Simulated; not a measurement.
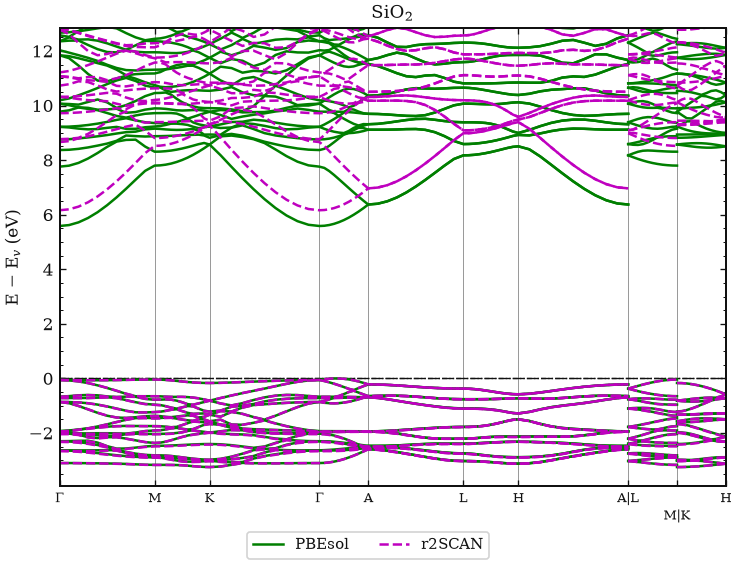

Band structures of SiO2, space group P6_322 (No. 182), 12 atoms in the cell (a = 5.069 Å, c = 8.558 Å (hexagonal axes)), by two methods on the same cell. Each is counted from its own valence-band top.

Question: How do the methods compare?

Answer: PBEsol gives a gap of 5.59 eV along the path and r2SCAN gives a gap of 6.16 eV along the path. Over the top 3 filled bands the two differ by under 0.01 eV on average.

Settings. PBEsol: built-in PAW, no spin polarisation, no spin-orbit coupling, 6×6×3 k mesh, 420 eV cutoff, Fermi-Dirac smearing of 0.05 eV. r2SCAN: built-in PAW, no spin polarisation, no spin-orbit coupling, 6×6×3 k mesh, 500 eV cutoff, Fermi-Dirac smearing of 0.05 eV.

The PAW data sets were made with another functional. LDA, GGA and most meta-GGA functionals understate gaps. The usual form of SiO2 is α-quartz.

Wall time of the runs with 12 atoms in the input: PBEsol band structure, 41 s; r2SCAN band structure, 44 s. They ran on 4 threads of Intel Xeon at 2.5 GHz (Skylake/Cascade Lake). This isn't a like-for-like benchmark. The hosts were shared, and the program was a development build.
